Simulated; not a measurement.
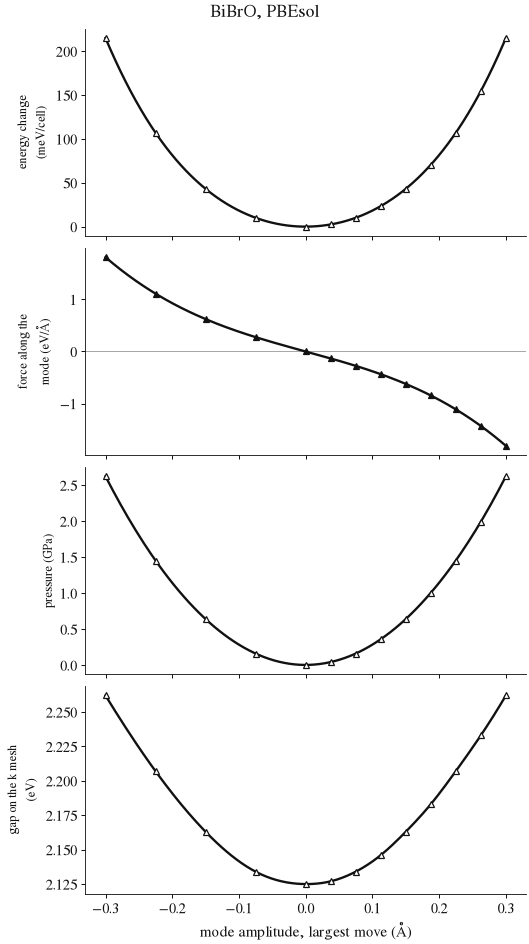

Computed with an electronic-structure code: a normal mode of the cell frozen into a crystal at growing amplitude, by plane-wave density functional theory with PAW datasets, free energies less that of the undisturbed cell, pressure positive in compression; scalar-relativistic. Level: PBEsol, no spin polarisation.

| setting | value |
| --- | --- |
| wave cutoff | 420 eV |
| k mesh | 8×8×4 |
| occupations | Gaussian |
| smearing width | 0.05 eV |
| k shift | (0, 0, 0) (mesh steps) |
| start | relaxed |

The given structure:
```
CELL_PARAMETERS angstrom
3.90609 0.00000 0.00000
0.00000 3.90609 0.00000
0.00000 0.00000 8.28379
ATOMIC_POSITIONS crystal
Bi 0.00000 0.50000 0.15134
Bi 0.50000 0.00000 0.84866
Br 0.00000 0.50000 0.66226
Br 0.50000 0.00000 0.33774
O 0.00000 0.00000 0.00000
O 0.50000 0.50000 0.00000
```

Displacement pattern for amplitude 1 (x, y, z for each atom, in the order of the cell):
| atom | x | y | z |
| --- | --- | --- | --- |
| Bi1 | −0.28 | −0.28 | 0.00 |
| Bi2 | −0.28 | −0.28 | 0.00 |
| Br3 | 0.71 | 0.71 | 0.00 |
| Br4 | 0.71 | 0.71 | 0.00 |
| O5 | 0.09 | 0.09 | 0.00 |
| O6 | 0.09 | 0.09 | 0.00 |

Energy change, force along the mode, pressure and gap on the k mesh against mode amplitude for BiBrO, space group P4/nmm (No. 129).

The points at mode amplitude −0.225, −0.075, 0.15 and 0.3 follow from computed ones by symmetry.

The energy rises on both sides of the starting structure, which is therefore the lowest of these points. The energy change is 215.0 meV/cell at mode amplitude −0.3000 Å and 215.0 meV/cell at 0.3000 Å; the lowest computed point is at mode amplitude 0.0000 Å (0.0 meV/cell), in a single well. The force along the mode falls from 1.81 eV/Å at mode amplitude −0.3000 Å to −1.81 eV/Å at 0.3000 Å, and changes sign near 0.000 Å. The pressure goes from 2.622 GPa at mode amplitude −0.3000 Å to 2.622 GPa at 0.3000 Å, not monotonically, with a low of 0.003 GPa at 0.0000 Å. The gap on the k mesh stays open and runs from 2.262 eV at mode amplitude −0.3000 Å to 2.262 eV at 0.3000 Å, with its least value, 2.125 eV, at 0.0000 Å.

Cost: 9 of the runs behind this (PBEsol single point; inputs of 6 atoms) took 8.3 to 21 s of wall time each (median 14 s), on 2 threads of Arm Neoverse V1. Launch command: `dft run input.yaml --threads 2 --pin off --max-ram 5120MiB --backend cpu --events-out ev --progress --plain --runs-dir out`. The hosts were shared, so the times are rough. The program was a development build.
